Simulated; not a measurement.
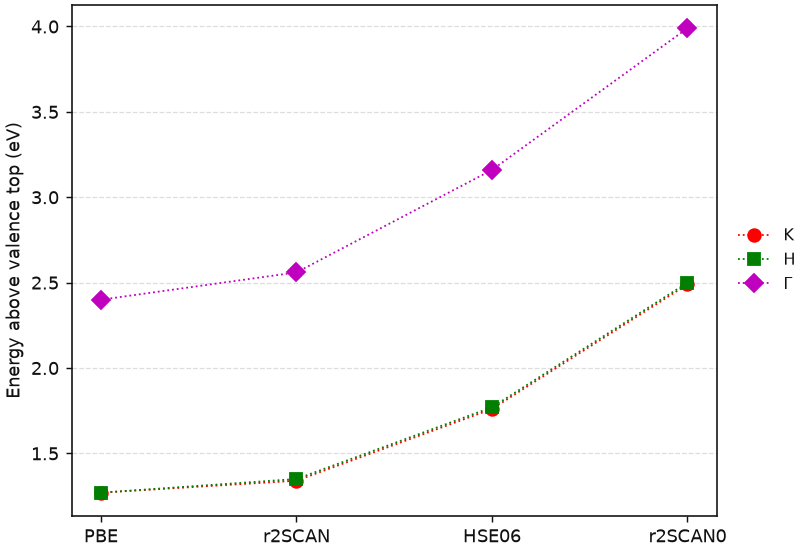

Lowest conduction level at each named k point, counted from the valence-band top at A, by several methods on one cell of MoS₂, space group P-6m2, 3 atoms in the cell, relaxed with r2SCAN+rVV10; a = 3.171 Å, c = 6.810 Å (hexagonal axes). All runs are without spin-orbit coupling and carry no moments. In some of the methods the smallest gap lies off these points.

| method | program | K (eV) | H (eV) | Γ (eV) |
| --- | --- | --- | --- | --- |
| PBE | unnamed code | 1.27 | 1.27 | 2.40 |
| r2SCAN | unnamed code | 1.34 | 1.35 | 2.56 |
| HSE06 | unnamed code | 1.76 | 1.77 | 3.16 |
| r2SCAN0 | unnamed code | 2.49 | 2.50 | 3.99 |

### One method is left out: G0W0@PBE. Predict its row. It was run as: PBE, built-in PAW set, 6×6×2 k mesh, 420 eV cutoff, fixed occupations, G0W0 with empty bands 177, screening cutoff 120 eV and frequency treatment contour deformation.

It starts from PBE, whose row gives 1.27 eV at K. G0W0@PBE gives 1.82 eV at K, 1.83 eV at H and 2.90 eV at Γ, which is +0.55 eV from PBE at K.

### Does G0W0@PBE shift these levels rigidly from PBE?

The shifts are +0.55 eV at K, +0.56 eV at H and +0.50 eV at Γ, and at points that aren't plotted +0.50 eV (A), +0.66 eV (M) and +0.65 eV (L): over the named points that both runs hold, a spread of 0.16 eV on a mean of 0.57 eV, so one shift describes them only roughly. Over all 13 corrected points, named or not, the shifts from that run's own start go from +0.38 to +0.66 eV.

### How do the methods rank at K?

From low to high: PBE 1.27, r2SCAN 1.34, HSE06 1.76, G0W0@PBE 1.82, r2SCAN0 2.49 eV. Too close to rank are HSE06 against G0W0@PBE (different meshes).

Settings. PBE: built-in PAW set, 12×12×4 k mesh, 420 eV cutoff, Fermi-Dirac smearing of 0.02 eV. r2SCAN: built-in PAW set, 12×12×4 k mesh, 500 eV cutoff, fixed occupations. HSE06: built-in PAW set, 6×6×4 k mesh, 420 eV cutoff, fixed occupations. r2SCAN0: built-in PAW set, 6×6×4 k mesh, 500 eV cutoff, fixed occupations.

These are five of the 9 methods that were run on this cell. Spin-orbit coupling is left out, which matters for Mo. The usual form of MoS2 is the layered 2H or 3R polytype. r2SCAN, HSE06 and r2SCAN0: the PAW data sets were made with another functional. LDA, GGA and most meta-GGA functionals understate gaps. HSE06 and r2SCAN0: the k mesh is thin for exact exchange. G0W0@PBE: the k mesh is coarse, so the values aren't converged. Over all k points computed the smallest gap is 1.70 eV in G0W0@PBE. The GW values are at finite bands, cutoffs and mesh, short of the basis limit.

Cost: 5 timed runs behind this (inputs of 3 atoms) took 5.6 to 80 s of wall time each (median 61 s), on 2 threads of Arm Neoverse V1. Of these: PBE band structure, 5.6 s; r2SCAN single point, 9.7 s; HSE06 single point, 61 s; r2SCAN0 single point, 79 s. Launch command: `dft run input.yaml --threads 2 --pin off --max-ram 2211MiB --backend cpu --events-out ev --progress --plain --runs-dir out`. Each time covers all that its run computed. The hosts were shared, so the times are rough. The program was a development build.
